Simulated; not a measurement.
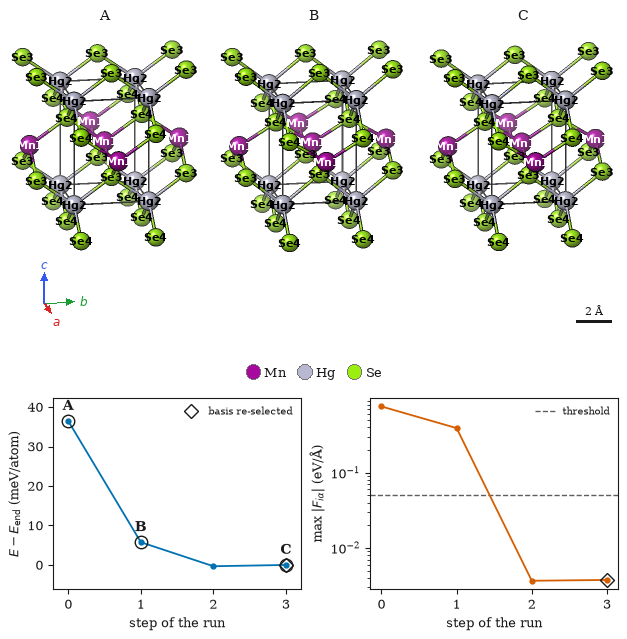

Frames of a relaxation of crystalline MnHgSe$_{2}$ (a generated structure, set up in P-4m2) (coarse preliminary run), marked on the history of the run. A ball-and-stick model of the cell of the calculation, seen slightly off an axis.

Case: Cd → Mn on all its sites, cell and atoms relaxed.

Theory: DFT PBE, scalar-relativistic, plane waves, PAW.

The input:
```yaml
crystal:
  lattice:
    - [4.3802073465, 0.0, 0.0]
    - [0.0, 4.3802073465, 0.0]
    - [0.0, 0.0, 6.1796217381]
  atoms:
    - { symbol: Mn, position: [0.5, 0.5, 0.5], spin: 4.78 }
    - { symbol: Hg, position: [0.0, 0.0, 0.0] }
    - { symbol: Se, position: [0.0, 0.5, 0.2532245819] }
    - { symbol: Se, position: [0.5, 0.0, 0.7467754181] }
basis:
  ecutwfc: 420
kpoints:
  mp_grid: { grid: [4, 4, 4] }
hamiltonian:
  xc: pbe
scf:
  occupations: { method: gaussian, width: 0.1 }
output:
  forces: true
  stress: true
  eigenvalues: true
  populations: true
magnetization:
  spin_polarized: true
relax:
  adjacent_minimum: "off"
  f_tol: 0.05
  max_steps: 60
  cell: { stress_tol: 0.5 }
```

Launched with:
```bash
dft run input.yaml --threads 1 --pin off --max-ram 2560MiB --backend cpu --events-out ev --progress --plain --runs-dir out
```

Question: Describe the path.

Answer: Over 2 accepted moves (3 points after the start) the energy falls by 36.5 meV per atom. Largest force component: 0.76 eV/Å at the start, 0.0037 eV/Å at the end. Pressure: −2.08 GPa at the start and −0.03 GPa at the end. The SCF was repeated once at an unchanged geometry on a basis and grid sized afresh for the cell, which shifted the energy by 0.3 meV per atom at most. The largest moves relative to the cell, 0.12 Å, are those of Se3 and Se4. Se4 goes along −c. Mn and Hg stay in place. Cell: a = b 4.380 → 4.313 Å (−1.5 %), c 6.180 → 6.012 Å (−2.7 %). Volume −5.7 %. Some distances before and after: Mn1–Se3 2.669 → 2.550 Å, Hg2–Se3 2.692 → 2.712 Å. Bond angles that change, for instance: Se3–Mn1–Se3 110.3° → 115.5°, Mn1–Se3–Mn1 110.3° → 115.5°, Hg2–Se3–Hg2 108.9° → 105.3°. The space group stays P-4m2 (No. 115). Cost: 40 s on 1 thread of Intel(R) Xeon(R) 6975P-C (Granite Rapids), with other jobs on the host, peak memory 0.53 GiB. From step 0 to 1: Se atoms move most (0.18 Å), volume −6.0 %, energy −30.7 meV per atom. From step 1 to 3: Se atoms move most (0.06 Å), volume +0.4 %, energy −5.8 meV per atom.
